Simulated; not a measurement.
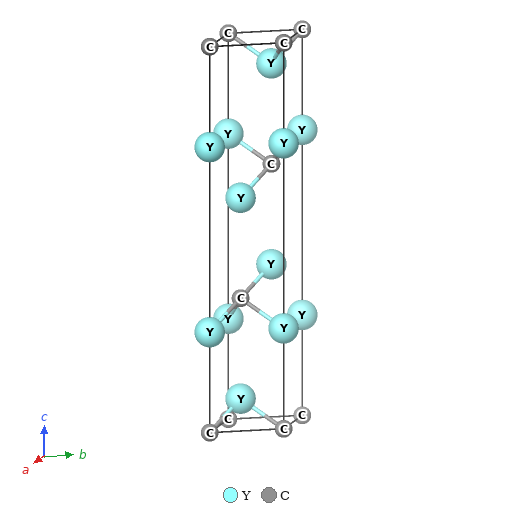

System: Y₂C, space group R-3m (No. 166). The picture shows the cell.

The given structure:
```xyz
9
Lattice="3.6070 0.0000 0.0000 -1.8035 3.1238 0.0000 0.0000 0.0000 18.4177" Properties=species:S:1:pos:R:3 pbc="T T T"
Y     0.0000    0.0000   13.6250
Y     0.0000    2.0825   17.0712
Y     1.8035    1.0413    1.3465
Y     0.0000    0.0000    4.7927
Y     0.0000    2.0825    7.4858
Y     1.8035    1.0413   10.9320
C     0.0000    0.0000    0.0000
C     1.8035    1.0413    6.1392
C     0.0000    2.0825   12.2785
```

Input of one of the runs behind the figure:
```
crystal:
  lattice:
    - [3.6070294986, 0.0, 0.0]
    - [-1.8035147493, 3.123779178, 0.0]
    - [0.0, 0.0, 18.4177209075]
  atoms:
    - { symbol: "Y", position: [0.0, 0.0, 0.7397764327] }
    - { symbol: "Y", position: [0.3333333333, 0.6666666667, 0.9268902339] }
    - { symbol: "Y", position: [0.6666666667, 0.3333333333, 0.0731097661] }
    - { symbol: "Y", position: [0.0, 0.0, 0.2602235673] }
    - { symbol: "Y", position: [0.3333333333, 0.6666666667, 0.4064430994] }
    - { symbol: "Y", position: [0.6666666667, 0.3333333333, 0.5935569006] }
    - { symbol: C, position: [0.0, 0.0, 0.0] }
    - { symbol: C, position: [0.6666666667, 0.3333333333, 0.3333333333] }
    - { symbol: C, position: [0.3333333333, 0.6666666667, 0.6666666667] }
basis:
  ecutwfc: 420
kpoints:
  mp_grid: { grid: [12, 12, 2] }
hamiltonian:
  xc: pbe
scf:
  occupations: { method: gaussian, width: 0.1 }
output:
  forces: true
  stress: true
  eigenvalues: true
```

How it was computed, with an electronic-structure code: energy, stress and cell of a relaxed crystal along a series of strains, atoms and what the cell freedom names relaxed within the symmetry; stress is positive in compression; plane waves with PAW datasets, Γ-centred k mesh; energies extrapolated to zero smearing. Level: PBE, no spin polarisation.

- wave cutoff: 420 eV
- k mesh: 12×12×2
- occupations: Gaussian
- smearing width: 0.1 eV
- strain kind: isotropic
- cell freedom: cell held, all vectors scaled

Predict the energy change, stress zz and volume change against strain. The strain takes the values −6, −4, −2, 0, 2, 4, 6 %.

The energy rises on both sides of the starting structure, which is therefore the lowest of these points. The energy change is 169 meV/atom at strain −6 % and 124 meV/atom at 6 %; the lowest computed point is at strain 0 % (0 meV/atom), in a single well. The stress zz falls from 13.35 GPa at strain −6 % to −4.84 GPa at 6 %, and changes sign near 0 %. The volume change rises from −16.94 % at strain −6 % to 19.10 % at 6 %. The solid is metallic at every point.

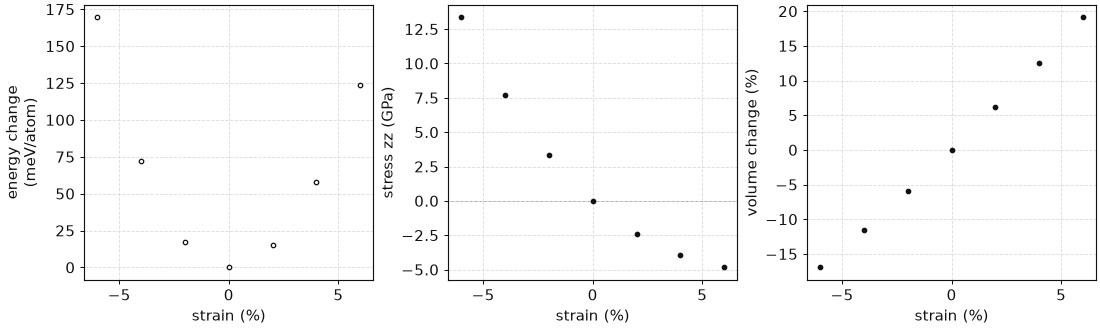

Wall time of the runs with 9 atoms in the input: PBE single point, 27 s; PBE relaxation (6 runs), 45 to 87 s each. They ran on one thread (processor not recorded). Each time covers all that its run computed. The program was a development build.
